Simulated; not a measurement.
# SiO2: energy landscapes, part 2 of 3

This session takes SiO2 and sets out to disturb the structure and relax it again and break the symmetry and see whether a relaxation comes back.

DFT PBEsol, scalar-relativistic, plane waves, PAW.

### Step 6. Relaxing from there

The input, input.yaml:

```yaml
crystal:
  lattice:
    - [-0.0180911655, -5.3443338678, 0.0791951411]
    - [-4.6397353159, -0.0180911655, 0.0926005798]
    - [0.1364328246, 0.1166819562, -7.3017748266]
  atoms:
    - { symbol: Si, position: [0.0017659357, 0.0016466236, -0.0006741107] }
    - { symbol: Si, position: [0.5003448114, 0.4993673747, 0.4993275889] }
    - { symbol: Si, position: [-0.0013027675, 0.4967951633, 0.2501557621] }
    - { symbol: Si, position: [0.4989534723, 0.9983335132, 0.7501978015] }
    - { symbol: O, position: [0.9007729975, 0.2486203746, 0.1235202397] }
    - { symbol: O, position: [0.4057274799, 0.7496284735, 0.6261950504] }
    - { symbol: O, position: [0.2497981238, 0.4015240675, 0.3746787878] }
    - { symbol: O, position: [0.752549798, 0.9024522667, 0.8750673185] }
    - { symbol: O, position: [0.0965486299, 0.7495904472, 0.1270334505] }
    - { symbol: O, position: [0.5967564979, 0.2534306054, 0.6255959952] }
    - { symbol: O, position: [0.7500027051, 0.5988486215, 0.3762667087] }
    - { symbol: O, position: [0.248082316, 0.0997624688, 0.8726354074] }
basis:
  ecutwfc: 420
kpoints:
  mp_grid: { grid: [4, 4, 4] }
hamiltonian:
  xc: pbesol
scf:
  occupations: { method: gaussian, width: 0.05 }
output:
  forces: true
  stress: true
  eigenvalues: true
relax:
  adjacent_minimum: "off"
  f_tol: 0.01
  max_steps: 80
  cell: { stress_tol: 0.1 }
```

Command:

```console
$ dft run input.yaml --threads 2 --pin off --max-ram 5120MiB --backend cpu --events-out ev --progress --plain --runs-dir out
```

Output:

```text
Warning: RAYON_NUM_THREADS=2 ignored (pool sized by the plan → 2); use --threads N
Engine: dft, aarch64-unknown-linux-gnu
[... 4 set-up lines as earlier in the session ...]
  exchange = pbesol_x
  correlation = pbesol_c
Crystal: 12 atoms, lattice volume = 180.945 Å³
Basis set: ecut = 420 eV, 3531 PW (Γ), exchange–correlation on 72×64×100 points (8 copies of the dense FFT grid, shifted against one another)
Bands: 44, of which v1, the nominal top of the filled ones, is band 32 counted from 1 (31 counted from 0)
Symmetry: 1 space group operations
Space group: P1 (ITA 1), of the structure as read, at distance tolerance 5.7e-5 Å
k-points: 36 of 64 (time reversal used)
Non-local potential: Si, projectors of the file, l = 0: 2, l = 1: 2, l = 2: 2
Non-local potential: O, projectors of the file, l = 0: 2, l = 1: 2, l = 2: 1
PAW form: soft (Blöchl's): semilocal exchange-correlation on the pseudo side does not see the compensation charge
PAW frozen core: Si, regenerated for the run's functional, and the local potential with it (the file was generated under x = pbe(κ = 0.804, μ = 0.2195149727645171), c = pbe(β = 0.06672455060314922))
PAW frozen core: O, regenerated for the run's functional, and the local potential with it (the file was generated under x = pbe(κ = 0.804, μ = 0.2195149727645171), c = pbe(β = 0.06672455060314922))
PAW one-centre angular grid: Si, 110 points (default); XC on 64 Gauss nodes
PAW one-centre angular grid: O, 110 points (default); XC on 64 Gauss nodes
Initial density: superposition of atomic densities (neutral atoms: chi_scale 0, normalization atom), corrected by the library's trained network
Initial wavefunctions: pseudopotential atomic-orbital guess
Functional: x = pbesol(κ = 0.804, μ = 0.12345679012345678), c = pbesol(β = 0.046)
SCF iter   1: F=—  HF=-6984.958994 eV  |F-HF|=—  |Δ(HF+E_count)|=         —  Δρ=1.03e-2  dr2=1.43e-1  ethr=1.77e-3  ⟨swp⟩=6.9  Hψ=8397  notcnv=0  defer=54
preconditioner: auto → Resta (q_TF=auto, 2.294 Å⁻¹)  ε∞=2.8  [insulator: Δε(μ)=5.232 eV  Ē_g=16.269 eV  σ=0.050 eV  W_gap=1.00  n_scr=36 (ndim 8)  ℏωp=22.1 eV  f_vac=0.249  D(μ)=0.00/eV (n_scr^D=0)  ε∞_Penn≈2.8]
SCF iter   2: F=—  HF=-6984.921543 eV  |F-HF|=—  |Δ(HF+E_count)|=   3.75e-2  Δρ=1.67e-3  dr2=1.87e-3  ethr=2.23e-4  ⟨swp⟩=2.4  Hψ=3005  notcnv=0  defer=180
SCF iter   3: F=—  HF=-6984.922081 eV  |F-HF|=—  |Δ(HF+E_count)|=   5.39e-4  Δρ=6.46e-4  dr2=3.51e-4  ethr=2.92e-6  ⟨swp⟩=2.0  Hψ=2254  notcnv=0  defer=180
SCF iter   4: F=—  HF=-6984.922550 eV  |F-HF|=—  |Δ(HF+E_count)|=   4.69e-4  Δρ=2.84e-4  dr2=1.01e-4  ethr=5.49e-7  ⟨swp⟩=2.0  Hψ=2100  notcnv=0  defer=180
SCF iter   5: F=—  HF=-6984.922566 eV  |F-HF|=—  |Δ(HF+E_count)|=   1.59e-5  Δρ=4.19e-5  dr2=3.09e-6  ethr=1.58e-7  ⟨swp⟩=2.0  Hψ=2243  notcnv=0  defer=180
SCF iter   6: F=—  HF=-6984.922586 eV  |F-HF|=—  |Δ(HF+E_count)|=   2.06e-5  Δρ=2.34e-5  dr2=7.67e-7  ethr=4.83e-9  ⟨swp⟩=2.0  Hψ=2556  notcnv=0  defer=180
SCF iter   7: F=—  HF=-6984.922587 eV  |F-HF|=—  |Δ(HF+E_count)|=   1.75e-7  Δρ=8.20e-6  dr2=1.01e-7  ethr=1.56e-10  ⟨swp⟩=11.0  Hψ=8835  notcnv=0
SCF iter   8: F=-6984.922587 eV  HF=-6984.922587 eV  |F-HF|=1.20e-8  |Δ(HF+E_count)|=   2.33e-8  Δρ=2.08e-6  dr2=7.44e-9  ethr=1.56e-10  ⟨swp⟩=4.3  Hψ=5215  notcnv=0
SCF 1 converged in 8 iterations: F = -6984.922587 eV  dr2 = 7.44e-9
relax step   1: F+E_penalty+E_count = -6984.92258667 eV  Δ(F+E_penalty+E_count) = +0.000e0 eV  max|allowed force component| = 4.151e0 eV/Å  Δτ_max = 0.0000 Å  P = +1.994 GPa  Ω = 180.945 Å³  (8 SCF iters, dr2 threshold 1.00e-7 eV, accepted)
Crystal: 12 atoms, lattice volume = 180.899 Å³
Basis set: ecut = 420 eV, 3523 PW (Γ), exchange–correlation on 72×64×100 points (8 copies of the dense FFT grid, shifted against one another)
Initial density: handed on by an earlier stage of this run
Initial wavefunctions: those handed on with the density
iter 1 solved again at ethr=1.53e-4 eV; its pass at ethr=3.10e-3 eV (dr2=9.77e-2 eV) is discarded
SCF iter   1: F=—  HF=-6985.978184 eV  |F-HF|=—  |Δ(HF+E_count)|=         —  Δρ=9.22e-3  dr2=9.72e-2  ethr=1.53e-4  ⟨swp⟩=3.0  Hψ=8598  notcnv=0
preconditioner: auto → Resta (q_TF=auto, 2.294 Å⁻¹)  ε∞=2.8  [insulator: Δε(μ)=5.669 eV  Ē_g=16.436 eV  σ=0.050 eV  W_gap=1.00  n_scr=36 (ndim 8)  ℏωp=22.1 eV  f_vac=0.247  D(μ)=0.00/eV (n_scr^D=0)  ε∞_Penn≈2.8]
SCF iter   2: F=—  HF=-6985.954882 eV  |F-HF|=—  |Δ(HF+E_count)|=   2.33e-2  Δρ=3.36e-3  dr2=1.28e-2  ethr=1.52e-4  ⟨swp⟩=3.0  Hψ=3072  notcnv=0
SCF iter   3: F=—  HF=-6985.952948 eV  |F-HF|=—  |Δ(HF+E_count)|=   1.93e-3  Δρ=1.59e-3  dr2=3.14e-3  ethr=2.01e-5  ⟨swp⟩=2.2  Hψ=2549  notcnv=0
SCF iter   4: F=—  HF=-6985.953101 eV  |F-HF|=—  |Δ(HF+E_count)|=   1.53e-4  Δρ=2.48e-4  dr2=1.09e-4  ethr=4.91e-6  ⟨swp⟩=2.1  Hψ=2708  notcnv=0
SCF iter   5: F=—  HF=-6985.953152 eV  |F-HF|=—  |Δ(HF+E_count)|=   5.08e-5  Δρ=1.81e-4  dr2=4.74e-5  ethr=1.70e-7  ⟨swp⟩=2.0  Hψ=2488  notcnv=0
SCF iter   6: F=—  HF=-6985.953154 eV  |F-HF|=—  |Δ(HF+E_count)|=   2.54e-6  Δρ=3.57e-5  dr2=3.05e-6  ethr=7.40e-8  ⟨swp⟩=2.0  Hψ=2433  notcnv=0
SCF iter   7: F=-6985.953159 eV  HF=-6985.953159 eV  |F-HF|=3.68e-8  |Δ(HF+E_count)|=   5.10e-6  Δρ=1.95e-5  dr2=5.54e-7  ethr=1.87e-9  ⟨swp⟩=8.7  Hψ=7904  notcnv=0
SCF 2 converged in 7 iterations: F = -6985.953159 eV  dr2 = 5.54e-7
relax step   2: F+E_penalty+E_count = -6985.95315937 eV  Δ(F+E_penalty+E_count) = -1.031e0 eV  max|allowed force component| = 2.375e0 eV/Å  Δτ_max = 0.0190 Å  P = +0.533 GPa  Ω = 180.899 Å³  energy of the carried Pulay correction = +1.573e-4 eV  (7 SCF iters, dr2 threshold 1.20e-6 eV, accepted)
Crystal: 12 atoms, lattice volume = 180.950 Å³
Basis set: ecut = 420 eV, 3543 PW (Γ), exchange–correlation on 72×64×100 points (8 copies of the dense FFT grid, shifted against one another)
iter 1 solved again at ethr=2.05e-4 eV; its pass at ethr=3.10e-3 eV (dr2=1.31e-1 eV) is discarded
SCF iter   1: F=—  HF=-6986.473189 eV  |F-HF|=—  |Δ(HF+E_count)|=         —  Δρ=1.09e-2  dr2=1.33e-1  ethr=2.05e-4  ⟨swp⟩=2.6  Hψ=8833  notcnv=0
preconditioner: auto → Resta (q_TF=auto, 2.294 Å⁻¹)  ε∞=2.8  [insulator: Δε(μ)=5.789 eV  Ē_g=16.503 eV  σ=0.050 eV  W_gap=1.00  n_scr=36 (ndim 8)  ℏωp=22.1 eV  f_vac=0.249  D(μ)=0.00/eV (n_scr^D=0)  ε∞_Penn≈2.8]
SCF iter   2: F=—  HF=-6986.443818 eV  |F-HF|=—  |Δ(HF+E_count)|=   2.94e-2  Δρ=4.07e-3  dr2=1.94e-2  ethr=2.05e-4  ⟨swp⟩=3.1  Hψ=3150  notcnv=0
SCF iter   3: F=—  HF=-6986.441187 eV  |F-HF|=—  |Δ(HF+E_count)|=   2.63e-3  Δρ=1.99e-3  dr2=5.17e-3  ethr=3.03e-5  ⟨swp⟩=2.1  Hψ=2529  notcnv=0
SCF iter   4: F=—  HF=-6986.441456 eV  |F-HF|=—  |Δ(HF+E_count)|=   2.70e-4  Δρ=2.66e-4  dr2=1.29e-4  ethr=8.07e-6  ⟨swp⟩=2.1  Hψ=2724  notcnv=0
SCF iter   5: F=—  HF=-6986.441737 eV  |F-HF|=—  |Δ(HF+E_count)|=   2.81e-4  Δρ=5.13e-5  dr2=8.14e-6  ethr=2.01e-7  ⟨swp⟩=2.1  Hψ=2220  notcnv=0  defer=1
SCF iter   6: F=—  HF=-6986.441751 eV  |F-HF|=—  |Δ(HF+E_count)|=   1.38e-5  Δρ=4.49e-5  dr2=2.74e-6  ethr=1.87e-9  ⟨swp⟩=9.9  Hψ=8880  notcnv=0
SCF iter   7: F=-6986.441751 eV  HF=-6986.441751 eV  |F-HF|=1.29e-7  |Δ(HF+E_count)|=   1.67e-7  Δρ=1.48e-5  dr2=3.23e-7  ethr=1.87e-9  ⟨swp⟩=7.0  Hψ=7253  notcnv=0
SCF 3 converged in 7 iterations: F = -6986.441751 eV  dr2 = 3.23e-7
relax step   3: F+E_penalty+E_count = -6986.44175101 eV  Δ(F+E_penalty+E_count) = -4.886e-1 eV  max|allowed force component| = 3.156e-2 eV/Å  Δτ_max = 0.0154 Å  P = -0.169 GPa  Ω = 180.950 Å³  energy of the carried Pulay correction = -1.871e-5 eV  (7 SCF iters, dr2 threshold 1.20e-6 eV, accepted)
[... 12 lines left out ...]
relax step   4: F+E_penalty+E_count = -6986.44529153 eV  Δ(F+E_penalty+E_count) = -3.541e-3 eV  max|allowed force component| = 9.061e-3 eV/Å  Δτ_max = 0.0279 Å  P = -0.066 GPa  Ω = 180.431 Å³  energy of the carried Pulay correction = +1.756e-3 eV  (7 SCF iters, dr2 threshold 2.00e-7 eV, accepted)
[... 12 lines left out ...]
relax step   5: F+E_penalty+E_count = -6986.48845356 eV  Δ(F+E_penalty+E_count) = -4.316e-2 eV  max|allowed force component| = 1.099e-2 eV/Å  Δτ_max = 0.0000 Å  P = +0.248 GPa  Ω = 180.431 Å³  stress off target by 9.45e-1 GPa  SCF on the basis re-selected at this cell (its energy is not comparable with the rows above)  (7 SCF iters)
[... 12 lines left out ...]
relax step   6: F+E_penalty+E_count = -6986.48952188 eV  Δ(F+E_penalty+E_count) = -1.068e-3 eV  max|allowed force component| = 1.280e-2 eV/Å  Δτ_max = 0.0186 Å  P = -0.098 GPa  Ω = 181.486 Å³  energy of the carried Pulay correction = -3.653e-3 eV  (6 SCF iters, dr2 threshold 1.20e-6 eV, accepted)
[... 11 lines left out ...]
relax step   7: F+E_penalty+E_count = -6986.48896017 eV  Δ(F+E_penalty+E_count) = +5.617e-4 eV  max|allowed force component| = 4.503e-4 eV/Å  Δτ_max = 0.0062 Å  P = +0.006 GPa  Ω = 181.689 Å³  energy of the carried Pulay correction = -4.345e-3 eV  (6 SCF iters, dr2 threshold 2.79e-8 eV, accepted)
[... 8 lines left out ...]
relax step   8: F+E_penalty+E_count = -6986.49384083 eV  Δ(F+E_penalty+E_count) = -4.881e-3 eV  max|allowed force component| = 5.323e-4 eV/Å  Δτ_max = 0.0000 Å  P = +0.054 GPa  Ω = 181.689 Å³  stress off target by 1.10e-1 GPa  SCF on the basis re-selected at this cell (its energy is not comparable with the rows above)  (5 SCF iters)
[... 12 lines left out ...]
relax step   9: F+E_penalty+E_count = -6986.49270963 eV  Δ(F+E_penalty+E_count) = +1.131e-3 eV  max|allowed force component| = 6.162e-4 eV/Å  Δτ_max = 0.0062 Å  P = +0.004 GPa  Ω = 182.056 Å³  energy of the carried Pulay correction = -1.254e-3 eV  (6 SCF iters, dr2 threshold 3.03e-8 eV, accepted)
iter 1 solved again at ethr=2.97e-7 eV; its pass at ethr=3.10e-3 eV (dr2=1.90e-4 eV) is discarded
SCF iter   1: F=—  HF=-6986.493764 eV  |F-HF|=—  |Δ(HF+E_count)|=         —  Δρ=4.78e-5  dr2=1.60e-7  ethr=2.97e-7  ⟨swp⟩=3.3  Hψ=12236  notcnv=0
eigensolver tolerance schedule: the retry pair's looser diagonalisation over-reported the residual by 1185.96 of it (diagonalisation noise at 0.13 of the residual, at the tolerance the schedule requests for it); recorded, not acted on — ethr = c·dr2/N_el stays at c = 1.0e-1
preconditioner: auto → Resta (q_TF=auto, 2.292 Å⁻¹)  ε∞=2.8  [insulator: Δε(μ)=5.817 eV  Ē_g=16.489 eV  σ=0.050 eV  W_gap=1.00  n_scr=36 (ndim 8)  ℏωp=22.0 eV  f_vac=0.254  D(μ)=0.00/eV (n_scr^D=0)  ε∞_Penn≈2.8]
SCF iter   2: F=—  HF=-6986.493922 eV  |F-HF|=—  |Δ(HF+E_count)|=   1.58e-4  Δρ=2.40e-5  dr2=3.79e-8  ethr=2.50e-10  ⟨swp⟩=3.0  Hψ=3289  notcnv=0
SCF iter   3: F=—  HF=-6986.493985 eV  |F-HF|=—  |Δ(HF+E_count)|=   6.32e-5  Δρ=3.52e-6  dr2=6.61e-9  ethr=5.92e-11  ⟨swp⟩=2.0  Hψ=2669  notcnv=0
SCF iter   4: F=-6986.493986 eV  HF=-6986.493986 eV  |F-HF|=8.58e-9  |Δ(HF+E_count)|=   8.47e-7  Δρ=5.29e-7  dr2=2.68e-10  ethr=1.00e-12  ⟨swp⟩=6.1  Hψ=7651  notcnv=0
SCF 10 converged in 4 iterations: F = -6986.493986 eV  dr2 = 2.68e-10
relax step  10: F+E_penalty+E_count = -6986.49398604 eV  Δ(F+E_penalty+E_count) = -1.276e-3 eV  max|allowed force component| = 6.241e-4 eV/Å  Δτ_max = 0.0000 Å  P = +0.009 GPa  Ω = 182.056 Å³  stress off target by 1.82e-2 GPa  SCF on the basis re-selected at this cell (its energy is not comparable with the rows above)  (4 SCF iters)
basis re-selected at this cell: Δ(F+E_penalty+E_count) = -1.276e-3 eV, ΔP = +0.006 GPa vs the last step (what re-selecting the basis moved, of the pressure what is left beyond the Pulay correction that the steps carried, after the strain that the cell walked since its last selection, with what the two solves' SCF thresholds leave and, on support functions, any second-order correction that the steps lacked; it is no measure of the basis error at this ecutwfc). This SCF's stress stands 1.82e-2 GPa from its target on what of the cell is left free (relax.cell.stress_tol is 1.00e-1 GPa) and its largest allowed force component is 6.24e-4 eV/Å (relax.f_tol is 1.00e-2 eV/Å): within both
SCF converged after 4 iterations
Free energy (F): -6986.493986 eV
Harris-Foulkes:  -6986.493986 eV  (|F-HF|=8.58e-9)
Internal energy: -6986.493986 eV  (E = F + TS)
E sigma→0 (E₀):  -6986.493986 eV
Fermi energy:    3.513095 eV
--- Per-component energies (eV) ---
  E_band       = -387.107470
  E_kinetic    = 1603.092129
  E_local      = -4700.401341  (includes V_loc(G=0)·N_el)
  E_nonlocal   = 483.944624
  E_hartree    = 1736.461354
  E_xc         = -805.620844
  E_vxc        = -940.498209  (∫ρ·V_xc dr)
  E_paw        = -3223.677298  (= ΣΔE_a)
  E_vpaw       = -306.188598  (= ΣTr[D̂ρ^β])
  E_aug_tail   = 0.020826  (compensation charges beyond the density's cutoff)
  E_ewald      = -2080.721982
  E_core_change = 0.408546  (= ΣΔE_core)
  E_smearing   = -0.000000  (= −TS)
  E_closure    = -0.000000  (closes the sum)
  Σ components = -6986.493986   (vs F -6986.493986, Δ=0.00e0)
--- Forces (eV/Å), atoms counted from 1 ---
  atom   1  Si     0.00014569    -0.00024401     0.00010513
  atom   2  Si     0.00007100    -0.00011987     0.00016218
  atom   3  Si     0.00013589    -0.00011062    -0.00001836
  atom   4  Si     0.00007325    -0.00006741     0.00001186
  atom   5  O      0.00007391    -0.00047731    -0.00026275
  atom   6  O     -0.00002765    -0.00059479    -0.00005074
  atom   7  O     -0.00062396     0.00037060    -0.00036254
  atom   8  O     -0.00059918     0.00014598    -0.00013798
  atom   9  O     -0.00009320     0.00021383     0.00027336
  atom  10  O     -0.00019032     0.00024324    -0.00006041
  atom  11  O      0.00051815     0.00047067     0.00026470
  atom  12  O      0.00051835     0.00017357     0.00007578
  max |Σ_I F_I| component: 3.88e-6 eV/Å
--- Stress (GPa, compression-positive) ---
        0.016805      -0.000057       0.004884
       -0.000057       0.010423       0.001788
        0.004884       0.001788       0.000994
  P = ⅓ Tr σ = 0.0094 GPa (0.094 kbar)
--- Band table (eV; the first three rows and the last of 36) ---
  k-point 0: bands = ["-18.4710", "-17.5537", "-17.5536", "-16.4300", "-16.4299", "-16.3965", "-16.3964", "-16.3331", "-8.6100", "-6.4528", "-6.4528", "-4.8992", "-4.8991", "-4.6268", "-4.3184", "-4.3183", "-1.9206", "-1.8716", "-1.8715", "-1.4822", "-1.4784", "-1.4778", "-0.9850", "-0.9848", "-0.9288", "-0.8620", "-0.8619", "-0.0903", "0.2839", "0.2841", "0.6047", "0.6047", "6.4212", "9.2709", "9.4125", "9.4130", "10.7227", "10.7230", "11.0192", "11.0199", "11.1258", "12.1116", "12.1118", "12.4582"]
  k-point 1: bands = ["-18.4077", "-17.9290", "-17.1370", "-16.4443", "-16.4252", "-16.4250", "-16.4014", "-16.4013", "-8.4318", "-7.2411", "-5.7034", "-4.8269", "-4.8268", "-4.7472", "-4.4203", "-4.4201", "-1.8388", "-1.8205", "-1.7586", "-1.5388", "-1.3772", "-1.3772", "-1.2596", "-1.1055", "-1.0320", "-1.0318", "-0.4943", "-0.1112", "0.3161", "0.3164", "0.5435", "0.5435", "6.7311", "8.5582", "9.3681", "9.7274", "10.7413", "10.7416", "10.9362", "10.9367", "11.1844", "11.7262", "12.4006", "12.6007"]
  k-point 2: bands = ["-18.2223", "-18.2223", "-16.7400", "-16.7400", "-16.4133", "-16.4133", "-16.4132", "-16.4132", "-7.9412", "-7.9412", "-5.1109", "-5.1109", "-4.6376", "-4.6376", "-4.6375", "-4.6375", "-1.6798", "-1.6798", "-1.6048", "-1.6048", "-1.4654", "-1.4654", "-1.1776", "-1.1776", "-1.1776", "-1.1775", "-0.2323", "-0.2323", "0.4152", "0.4152", "0.4153", "0.4154", "7.5368", "7.5368", "9.5940", "9.5940", "10.8105", "10.8105", "10.8108", "10.8109", "11.3850", "11.3850", "12.6180", "12.6180"]
  k-point 35: bands = ["-17.5652", "-17.5652", "-17.5648", "-17.5648", "-16.4063", "-16.4063", "-16.4062", "-16.4062", "-6.6144", "-6.6144", "-6.6121", "-6.6121", "-4.2842", "-4.2842", "-4.2833", "-4.2833", "-2.1368", "-2.1368", "-2.1359", "-2.1359", "-1.2302", "-1.2302", "-1.2286", "-1.2286", "-0.3989", "-0.3988", "-0.3988", "-0.3988", "0.1621", "0.1621", "0.1633", "0.1633", "9.8662", "9.8662", "9.8670", "9.8670", "10.1224", "10.1224", "10.1246", "10.1246", "11.7442", "11.7442", "11.7460", "11.7460"]
--- Relaxed structure (7 steps of the walk, 7 accepted, 3 SCFs on fresh bases) ---
  F+E_penalty+E_count = -6986.49398604 eV   max|allowed force component| = 6.241e-4 eV/Å   (the final SCF, on the basis selected at the relaxed cell)
  cell:  # Å, volume = 182.0563 Å³
    - [-1.200103406550127e-5, -4.981519349512632, 0.0003373337089314643]
    - [-4.981276394569993, -1.6339072056090458e-6, 0.001042767396176869]
    - [0.0016872323182468563, 0.0004964802970663373, -7.336741953262169]
  atoms:
    - { symbol: Si, position: [-0.00012123175385718145, 0.00011811797567759351, -2.9304692758904783e-6] }
    - { symbol: Si, position: [0.5001254956325193, 0.4998525134750097, 0.49999688364193795] }
    - { symbol: Si, position: [0.00011565539094254033, 0.5001477671503995, 0.25000442868882244] }
    - { symbol: Si, position: [0.49986921504014625, 0.9998819272439816, 0.7500035975064754] }
    - { symbol: O, position: [0.9033494383641687, 0.2503302672501418, 0.1248517633950526] }
    - { symbol: O, position: [0.4033465365428364, 0.749786297647556, 0.625020680842391] }
    - { symbol: O, position: [0.25045144620593224, 0.40348319031906926, 0.3746153540128388] }
    - { symbol: O, position: [0.7499412261165959, 0.9034827518251782, 0.874954806184637] }
    - { symbol: O, position: [0.0962645495575951, 0.7503283044524737, 0.12514850483277215] }
    - { symbol: O, position: [0.5962659394757688, 0.24978281838624458, 0.6249766170099984] }
    - { symbol: O, position: [0.7504511267562479, 0.5964028310725631, 0.37538515347768503] }
    - { symbol: O, position: [0.2499406026711042, 0.09640321320170585, 0.8750451408766643] }
```

It took 2.8 min on 2 threads of Arm Neoverse V1, shared host; peak memory 0.52 GiB.

Relaxation path:

| step | energy from step 1 (eV/cell) | largest force component (eV/Å) | pressure (GPa) | volume (Å³) |
| --- | --- | --- | --- | --- |
| 1 | 0.0000 | 4.1512 | 1.99 | 180.94 |
| 2 | -1.0306 | 2.3754 | 0.53 | 180.90 |
| 3 | -1.5192 | 0.0316 | -0.17 | 180.95 |
| 4 | -1.5227 | 0.0091 | -0.07 | 180.43 |
| 5 | -1.5659 | 0.0110 | 0.25 | 180.43 |
| 6 | -1.5669 | 0.0128 | -0.10 | 181.49 |
| 7 | -1.5664 | 0.0004 | 0.01 | 181.69 |
| 8 | -1.5713 | 0.0005 | 0.05 | 181.69 |
| 9 | -1.5701 | 0.0006 | 0.00 | 182.06 |
| 10 | -1.5714 | 0.0006 | 0.01 | 182.06 |

Step 1 is the start. Steps 5, 8, 10 each repeat the geometry before them on a plane-wave basis chosen anew, so the energy can jump there without any move.

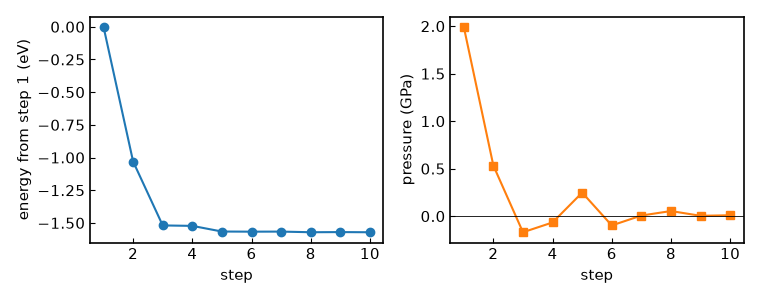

Energy and pressure along the relaxation.

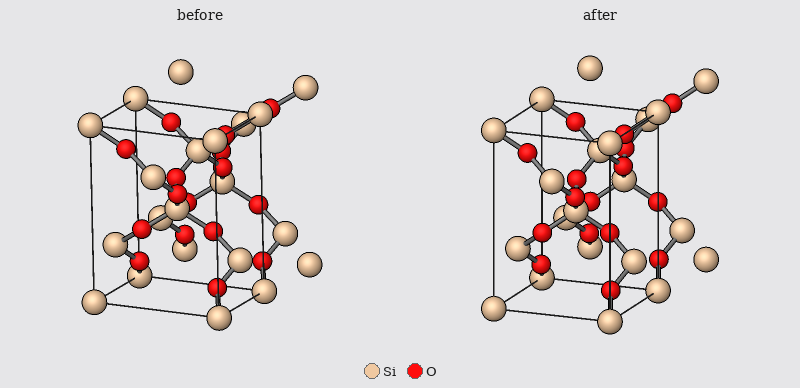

Before and after, at one scale.

|  | before | after | change |
| --- | --- | --- | --- |
| a (Å) | 5.345 | 4.982 | -6.8 % |
| b (Å) | 4.641 | 4.981 | +7.3 % |
| c (Å) | 7.304 | 7.337 | +0.4 % |
| α (°) | 92.22 | 90.03 | -2.4 % |
| β (°) | 91.77 | 90.01 | -1.9 % |
| γ (°) | 89.57 | 90.00 | +0.5 % |
| volume (Å³/atom) | 15.08 | 15.17 | +0.6 % |
| shortest distance (Å) | 1.517 | 1.619 | +6.8 % |
| space group (0.01 Å) | P1 | I-42d | changed |

### Step 7. The reference cell

The reference gives a free energy of -3493.2470 eV, pressure 0.02 GPa, largest force 0.000 eV/Å and gap on the mesh 5.82 eV. It was computed beforehand with the settings of the runs below.

### Step 8. The disturbance

Atom 6 moved 0.45 Å. Displacements in the unstrained cell, with the mean shift removed:

```
atom  ux (Å)  uy (Å)  uz (Å)
 Si1   0.075   0.002  -0.003
 Si2   0.075   0.002  -0.003
  O3   0.075   0.002  -0.003
  O4   0.075   0.002  -0.003
  O5   0.075   0.002  -0.003
  O6  -0.374  -0.012   0.015
```

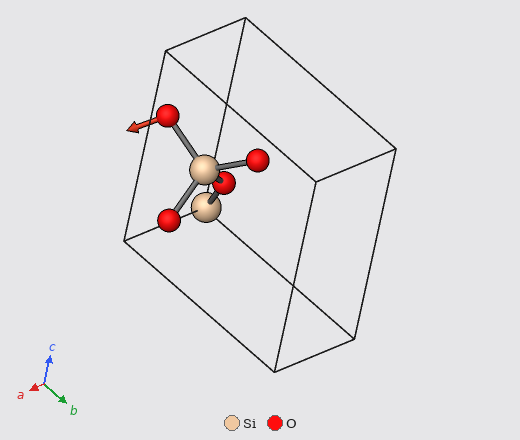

The displacements as arrows, enlarged. Each atom of the cell is drawn once.

(Part 2 of 3 ends here.)
